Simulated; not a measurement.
System: vacancy (removed W) in WSe₂.

The given structure:
```xyz
6
Lattice="3.3210 0.0000 0.0000 -1.6605 2.8761 0.0000 0.0000 0.0000 15.0438" Properties=species:S:1:pos:R:3 pbc="T T T"
W     1.6605    0.9587   11.2828
W     0.0000    1.9174    3.7609
Se    0.0000    1.9174   12.9602
Se    1.6605    0.9587    5.4383
Se    0.0000    1.9174    9.6055
Se    1.6605    0.9587    2.0836
```

Computed with an electronic-structure code: charge states of a point defect in a periodic supercell, each relaxed, energies over the elements' standard states with the Fermi level at the host's valence band top, point-charge and potential alignment terms added, no band filling term, levels over that top; plane waves with PAW datasets; energies extrapolated to zero smearing. Level: PBE, allowed.

```csv
setting,value
host atoms in supercell,42
wave cutoff,420 eV
k mesh,2×2×2
occupations,Gaussian
smearing width,0.01 eV
k shift,"(0, 0, 0) (mesh steps)"
start displacement,0 Å
defect kind,vacancy
removed element,W
added element,none
defect place,"(0.6667, 0.3333, 0.75) (fraction of the host cell vector)"
host gap,1.449 eV
static dielectric xx yy zz,"(13.46, 13.46, 4.05)"
```

Predict the formation energy of each charge state against the Fermi level.

The stable charge changes at 0.60 eV (0/−1) above the valence band top. Of the charges run, the lowest is 0 at the valence band top, −1 at mid-gap and −1 at the conduction band bottom, 1.45 eV higher. With the Fermi level at mid-gap the formation energy is 5.1 eV against the elements' standard states.

| charge | formation energy with the Fermi level at the valence band top (eV) |
| --- | --- |
| 0 | 5.18 |
| −1 | 5.78 |

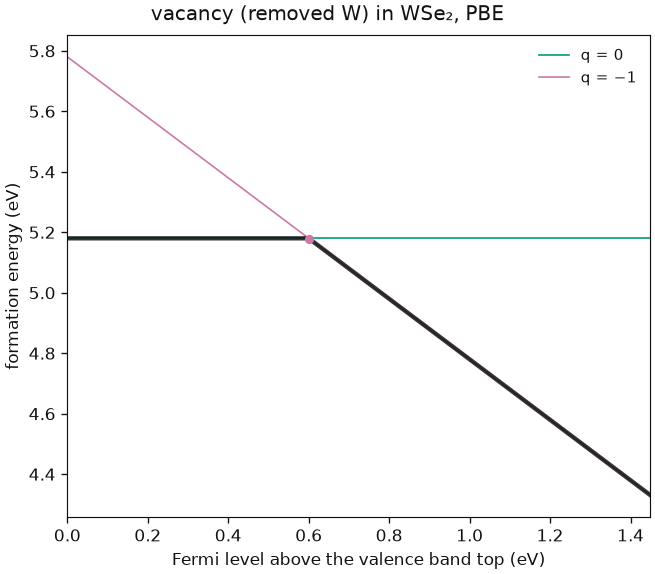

The thick line follows the lowest charge state; the axis spans the host's computed gap.

Note: a crossing between the sampled k points may be missed; charged cell in a neutralising background; coarse k mesh; fractional moment from partly filled bands; narrow smearing for a metal; small supercell; symmetry that the supercell leaves at the site kept.

Wall-clock times: PBE single point (42 atoms), 29 s; PBE relaxation (2 runs, 41 atoms), 7.6 to 12 min each. They ran on 4 threads of Arm Neoverse V2. Launch command: `dft run input.yaml --threads 4 --pin off --max-ram 10240MiB --backend cpu --events-out ev --progress --plain --runs-dir out`. This isn't a like-for-like benchmark. The machines were shared with other jobs. The program was a development build.
